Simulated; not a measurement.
System: AlN, space group F-43m (No. 216).

Structure:
```
CELL_PARAMETERS angstrom
0.00000 2.18490 2.18490
2.18490 0.00000 2.18490
2.18490 2.18490 0.00000
ATOMIC_POSITIONS crystal
Al 0.00000 0.00000 0.00000
N 0.75000 0.75000 0.75000
```

How it was computed, with an electronic-structure code: deformation of a crystal at fixed volume, lengths along the axis scaled against those across it, fractional coordinates fixed, by plane-wave density functional theory with PAW datasets, free energies less that of the undisturbed cell, pressure positive in compression; scalar-relativistic. Level: r2SCAN, no spin polarisation.

```json
{"setting": "wave cutoff", "value": "500 eV"}
{"setting": "k mesh", "value": "10×10×10"}
{"setting": "occupations", "value": "Gaussian"}
{"setting": "smearing width", "value": "0.05 eV"}
{"setting": "k shift", "value": "(0, 0, 0) (mesh steps)"}
{"setting": "start", "value": "relaxed"}
{"setting": "path", "value": "tetragonal"}
{"setting": "axis direction", "value": "(0, 0, 1) (Cartesian unit vector)"}
```

Predict the energy change, pressure and gap on the k mesh against relative axial ratio. The relative axial ratio takes the values 0.650, 0.707, 0.780, 0.850, 0.920, 0.960, 1.000, 1.050, 1.100, 1.200, 1.300, 1.414, 1.500.

The energy change is 338 meV/atom at relative axial ratio 0.650 and 1033 meV/atom at 1.500; the lowest computed point is at relative axial ratio 1.000 (0 meV/atom), and no other minimum shows. The pressure goes from −15.2 GPa at relative axial ratio 0.650 to −4.5 GPa at 1.500, not monotonically, with a high of 0.0 GPa at 1.000. The gap on the k mesh stays open and runs from 3.157 eV at relative axial ratio 0.650 to 0.308 eV at 1.500, with its largest value, 3.941 eV, at 1.000.

| axial ratio relative to the start | energy change (meV/atom) | pressure (GPa) | gap on the k mesh (eV) |
| --- | --- | --- | --- |
| 0.650 | 338 | −15.2 | 3.157 |
| 0.707 | 221 | −10.5 | 3.604 |
| 0.780 | 124 | −5.5 | 3.347 |
| 0.850 | 60 | −2.4 | 3.349 |
| 0.920 | 19 | −0.6 | 3.542 |
| 0.960 | 5 | −0.1 | 3.720 |
| 1.000 | 0 | 0.0 | 3.941 |
| 1.050 | 8 | −0.2 | 3.780 |
| 1.100 | 35 | −0.7 | 3.610 |
| 1.200 | 151 | −2.1 | 3.235 |
| 1.300 | 356 | −3.5 | 2.780 |
| 1.414 | 701 | −4.6 | 1.613 |
| 1.500 | 1033 | −4.5 | 0.308 |

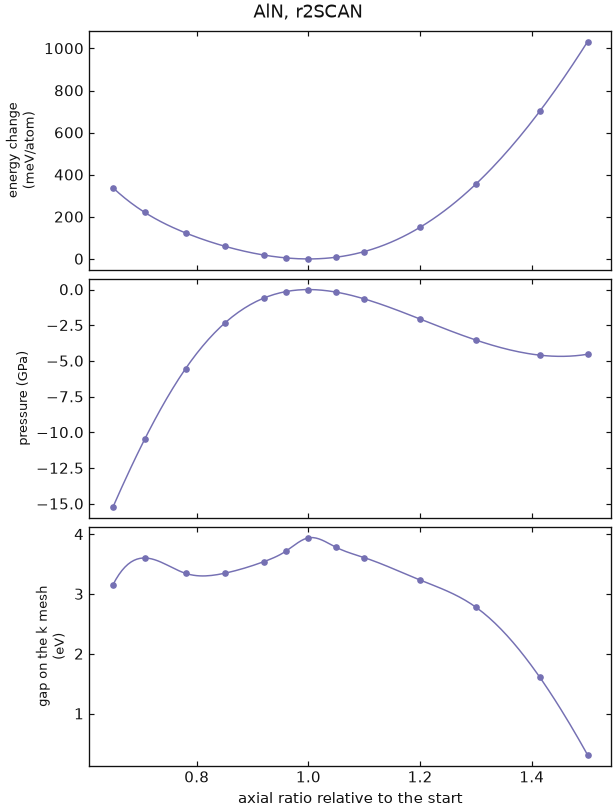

Time and hardware: 13 of the runs behind this (r2SCAN single point; inputs of 2 atoms) needed 5.6 to 11 s of wall time each (median 8.1 s), on one thread of Intel Xeon at 2.5 GHz (Skylake/Cascade Lake). Launch command: `dft run input.yaml --threads 1 --pin off --max-ram 2560MiB --backend cpu --events-out ev --progress --plain --runs-dir out`. The hosts were shared with other jobs. The program was a development build.
